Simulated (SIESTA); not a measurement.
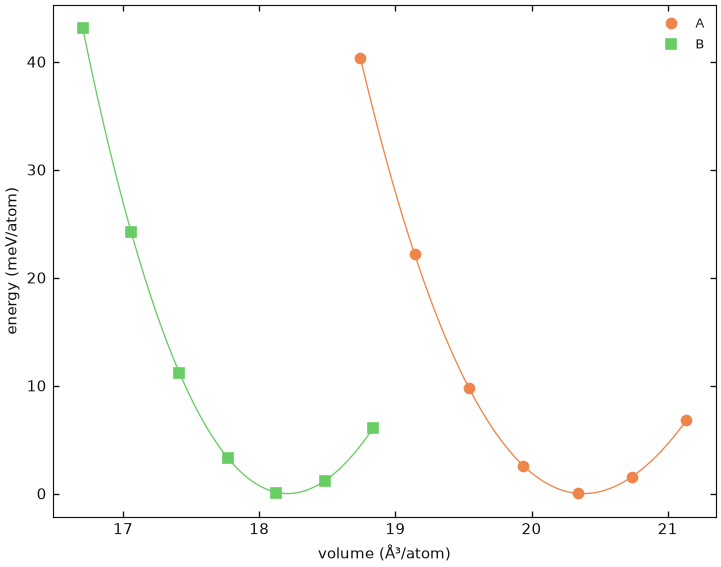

The figure compares two calculations of the energy against volume, each curve from its own zero. The first is for PbO, space group P4/nmm (No. 129).

The cell holds 4 atoms.

Computed with SIESTA 5.4.2: DFT in numerical atomic orbitals with pseudopotentials, no spin polarisation; energies at scaled volumes of the given cell, shape and fractions fixed, counted from the fit's minimum, third-order Birch-Murnaghan fit. Level: PBEsol.

| setting | value |
| --- | --- |
| k mesh | 7×7×6 |
| occupations | Fermi–Dirac |
| smearing width | 0.05 eV |
| potentials | PseudoDojo 0.4 standard, converted to PSML, two zetas on semicore shells |
| program settings | basis DZP, mesh cutoff 800 Ry |

In the second, Pb is replaced by Sn on all its sites, which gives SnO in the same structure.

### Which of A and B is the second calculation, and what did the change do?

B. The equilibrium volume falls from 20.38 to 18.21 Å³/atom (−11 %) and the bulk modulus rises from 83.2 to 95.4 GPa (+15 %).

For PbO, limits of the calculation: mulliken charges of long orbitals; spin-orbit coupling left out, heavy elements; the atomic fractions, and in a volume scan the shape, are frozen while scaling, which makes layered, chain and framework solids too stiff.

For SnO, limits of the calculation: mulliken charges of long orbitals; the atomic fractions, and in a volume scan the shape, are frozen while scaling, which makes layered, chain and framework solids too stiff.

V0 and the bulk modulus come from third-order Birch–Murnaghan fits.

Run times: of two timed runs behind this (PBEsol equation of state; inputs of 4 atoms), the shorter took 9.2 min of wall time and the longer 16 min, on one thread of Intel Xeon 6975P-C (Granite Rapids) or Intel Xeon Platinum 8488C (Sapphire Rapids). The hosts were shared with other jobs, which can slow a run.
